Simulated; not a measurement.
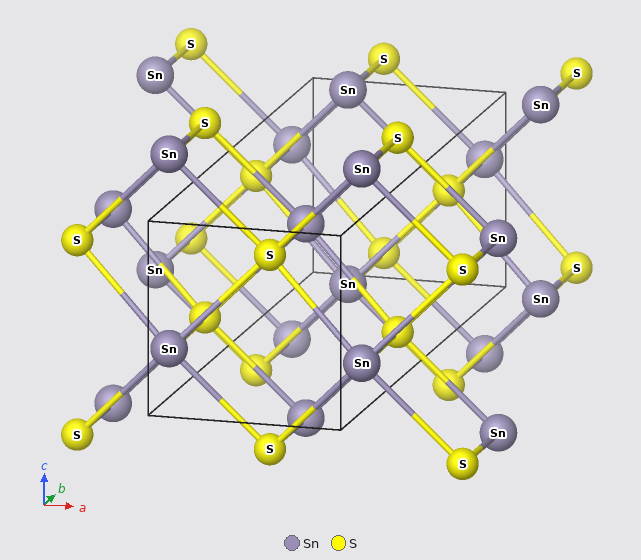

This ball-and-stick model is shown slightly off an axis. Lines trace the edges of the conventional unit cell. Atoms just outside the outline that bond to atoms inside are added. Cell: a = 4.08 Å, b = 11.82 Å, c = 4.09 Å, α = 90.00°, β = 90.00°, γ = 90.00°.

The structure was taken from a measured structure from the Crystallography Open Database. Earlier steps of the study may have refined or changed the cell and positions. It went into a calculation with the program.

### In words:

Formula: SnS. Space group Cmcm (No. 63), lattice base-centred orthorhombic. The cell comprises 4 formula units: 4 Sn, 4 S. Sn is coordinated by five S in a distorted square pyramidal arrangement at about 2.6 to 2.9 Å. The neighbours of S are five Sn in a distorted square pyramidal arrangement at about 2.6 to 2.9 Å. The contacts within bonding distance build SnS layers parallel to (010).

Run with DFT r2SCAN, scalar-relativistic, plane waves, PAW and these settings: wavefunction cutoff 500 eV, k-points about 0.16 Å⁻¹ apart, Gaussian smearing of 0.02 eV, no spin polarisation.

### Is it conducting or gapped at this level?

A semiconductor at this level, with a gap of 0.47 eV, indirect.

### List the Bader charges.

Sn +1.05 e; S -1.05 e.

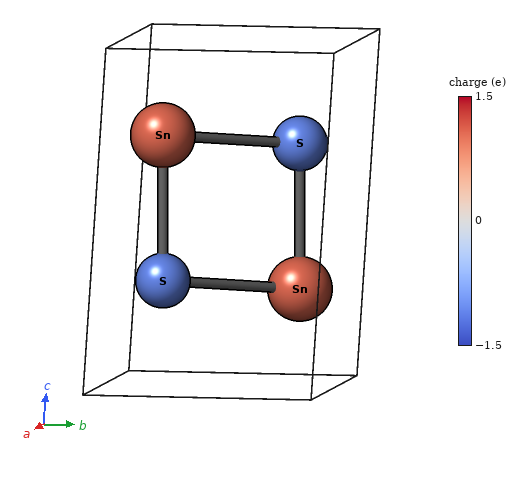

The atoms coloured by those charges. The run's cell of 4 atoms is drawn in a reduced setting, so axes and origin can differ from the first picture.

### Is this the optimised geometry for these settings?

Yes. All forces vanish to within 0.01 eV/Å. The pressure is 0.0 GPa, close to zero.

Time and hardware: the r2SCAN single point behind this (4 atoms in its input) needed 3.4 min on one thread (processor not recorded). Command: `dft run input.yaml --threads 1 --pin off --max-ram 2560MiB --backend cpu --events-out ev --progress --plain --runs-dir out`. The program was a development build.
